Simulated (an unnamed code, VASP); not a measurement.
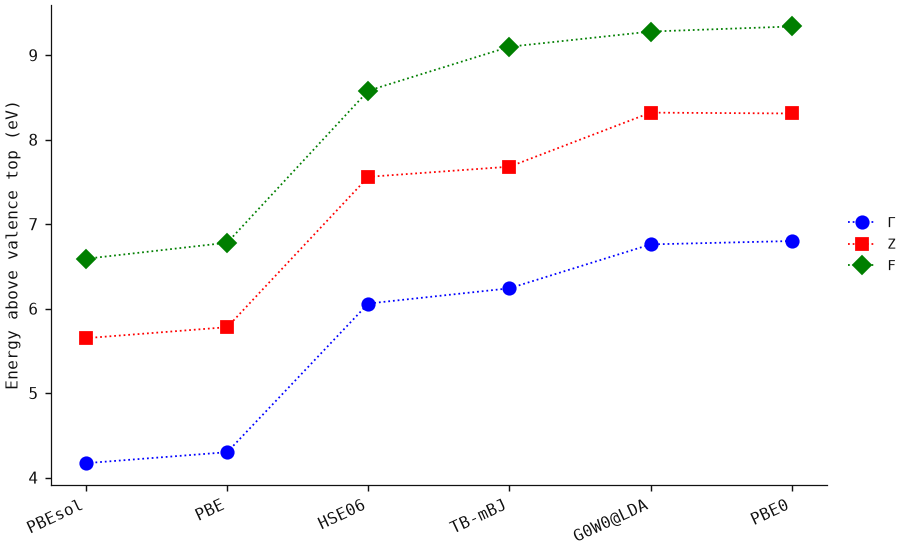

Lowest conduction level at each named k point, counted from the valence-band top at Γ, by several methods on one cell of Al2O3, space group R3m (No. 160), 5 atoms in the primitive cell; a = 3.002 Å, c = 17.300 Å (hexagonal axes). All runs are without spin-orbit coupling and carry no moments. In reduced coordinates of the cell that was run, Z is (0.5, 0.5, 0.5) and F is (0.5, 0.5, 0). The cell is at 8 GPa in PBE.

### How do the methods rank at Γ?

From low to high: PBEsol 4.17, PBE 4.30, HSE06 6.06, TB-mBJ 6.24, G0W0@LDA 6.76, PBE0 6.80 eV. Too close to rank are G0W0@LDA against PBE0 (different programs, potentials, meshes and cutoffs).

### Do the methods agree on which of these conduction levels is lowest?

Yes: all put it at Γ.

| method | program | Γ (eV) | Z (eV) | F (eV) |
| --- | --- | --- | --- | --- |
| PBEsol | unnamed code | 4.17 | 5.65 | 6.59 |
| PBE | unnamed code | 4.30 | 5.78 | 6.78 |
| HSE06 | unnamed code | 6.06 | 7.56 | 8.58 |
| TB-mBJ | VASP | 6.24 | 7.68 | 9.10 |
| G0W0@LDA | VASP | 6.76 | 8.32 | 9.28 |
| PBE0 | unnamed code | 6.80 | 8.31 | 9.34 |

Settings. PBEsol: unnamed-code PAW, 10×10×10 k mesh, 420 eV cutoff, Fermi-Dirac smearing of 0.05 eV (unnamed code). PBE: unnamed-code PAW, 10×10×10 k mesh, 420 eV cutoff, Fermi-Dirac smearing of 0.05 eV (unnamed code). HSE06: unnamed-code PAW, 8×8×8 k mesh, 420 eV cutoff, Fermi-Dirac smearing of 0.05 eV (unnamed code). TB-mBJ: VASP PAW PBE potentials, release 64 (Al, O), 10×10×10 k mesh, 520 eV cutoff, Gaussian smearing of 0.02 eV (VASP 6.6.1). G0W0@LDA: LDA, VASP PAW LDA potentials, release 64 (Al_GW, O_GW), 6×6×6 k mesh, 500 eV cutoff, Gaussian smearing of 0.01 eV (VASP 6.6.1), G0W0 with GW iterations 1, cutoff of the response function 200 eV, frequency points 50 and empty bands 289. PBE0: unnamed-code PAW, 8×8×8 k mesh, 420 eV cutoff, Fermi-Dirac smearing of 0.05 eV (unnamed code).

These are six of the 8 methods that were run on this cell. The runs come from different programs and meshes, which adds differences of its own. The usual form of Al2O3 is corundum. PBEsol, HSE06, TB-mBJ and PBE0: the PAW data sets were made with another functional. LDA, GGA and most meta-GGA functionals understate gaps. TB-mBJ: this is a model potential built to give gaps, with no total energy. G0W0@LDA: bands, screening cutoff and mesh are small and nothing is extrapolated, so the quasiparticle values aren't converged. The GW values are at finite bands, cutoffs and mesh, short of the basis limit.

Wall times: PBE single point in the unnamed code, 4.6 s on 2 threads; PBEsol band structure in the unnamed code, 9.9 s on one thread; HSE06 band structure in the unnamed code, 2 min on one NVIDIA H100 GPU, with 2 threads; PBE0 band structure in the unnamed code, 2.1 min on one NVIDIA H100 GPU, with 2 threads. Each time covers all that its run computed. The hosts were shared with other jobs. The unnamed code was a development build.
